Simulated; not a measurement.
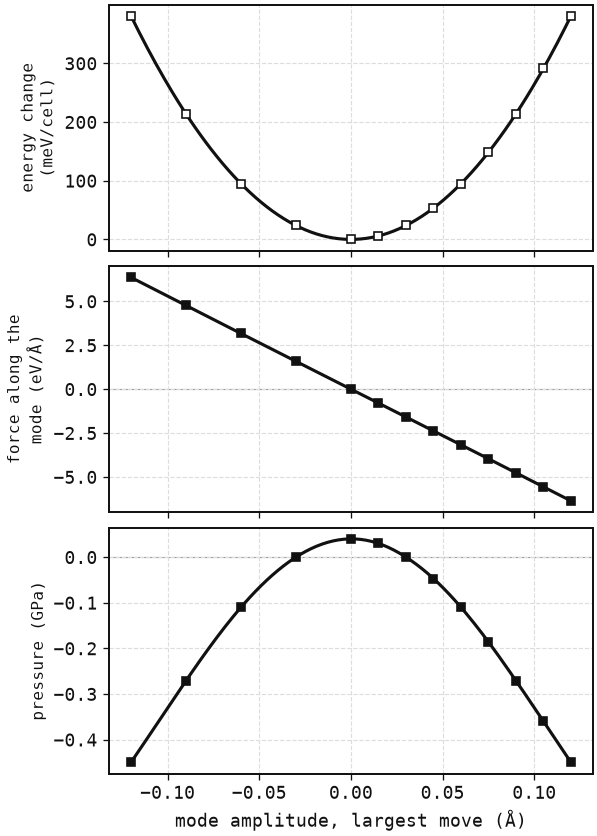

How it was computed, with an electronic-structure code: a normal mode of the cell frozen into a crystal at growing amplitude, by plane-wave density functional theory with PAW datasets, free energies less that of the undisturbed cell, pressure positive in compression; scalar-relativistic. Level: PBE, no spin polarisation.

- wave cutoff: 420 eV
- k mesh: 12×12×10
- occupations: Gaussian
- smearing width: 0.05 eV
- k shift: (0, 0, 0) (mesh steps)
- start: relaxed

Structure:
```
CELL_PARAMETERS angstrom
0.00000 -1.78574 -1.78574
-1.78574 0.00000 -1.78574
1.78574 1.78574 -3.57148
ATOMIC_POSITIONS crystal
C 0.75000 0.75000 0.75000
C 0.25000 0.25000 0.25000
C 0.37500 0.37500 0.87500
C 0.87500 0.87500 0.37500
```

Displacement pattern for amplitude 1 (x, y, z for each atom, in the order of the cell):
```json
{"atom": "C1", "x": "0.41", "y": "-0.82", "z": "-0.41"}
{"atom": "C2", "x": "-0.41", "y": "0.82", "z": "0.41"}
{"atom": "C3", "x": "0.41", "y": "-0.82", "z": "-0.41"}
{"atom": "C4", "x": "-0.41", "y": "0.82", "z": "0.41"}
```

**Figure.** Energy change, force along the mode and pressure against mode amplitude for C, space group Fd-3m (No. 227).

The points at mode amplitude −0.09, −0.03, 0.06 and 0.12 follow from computed ones by symmetry.

The energy rises on both sides of the starting structure, which is therefore a minimum along this path. The energy change is 380.9 meV/cell at mode amplitude −0.120 Å and 380.9 meV/cell at 0.120 Å; the lowest computed point is at mode amplitude 0.000 Å (0.0 meV/cell). The force along the mode falls from 6.4 eV/Å at mode amplitude −0.120 Å to −6.4 eV/Å at 0.120 Å, and changes sign near 0.000 Å. The pressure goes from −0.450 GPa at mode amplitude −0.120 Å to −0.450 GPa at 0.120 Å, not monotonically, with a high of 0.040 GPa at 0.000 Å, and changes sign near −0.030 Å and 0.030 Å. The harmonic force constant k (E = k x²/2 near the start) is 52.7 eV/Å².

Run times: 9 of the runs behind this (PBE single point; inputs of 4 atoms) took 6.2 to 16 s of wall time each (median 11 s), on 2 threads of Intel Xeon at 2.5 GHz (Skylake/Cascade Lake). Launch command: `dft run input.yaml --threads 2 --pin off --max-ram 5120MiB --backend cpu --events-out ev --progress --plain --runs-dir out`. The hosts were shared, so the times are rough. The program was a development build.
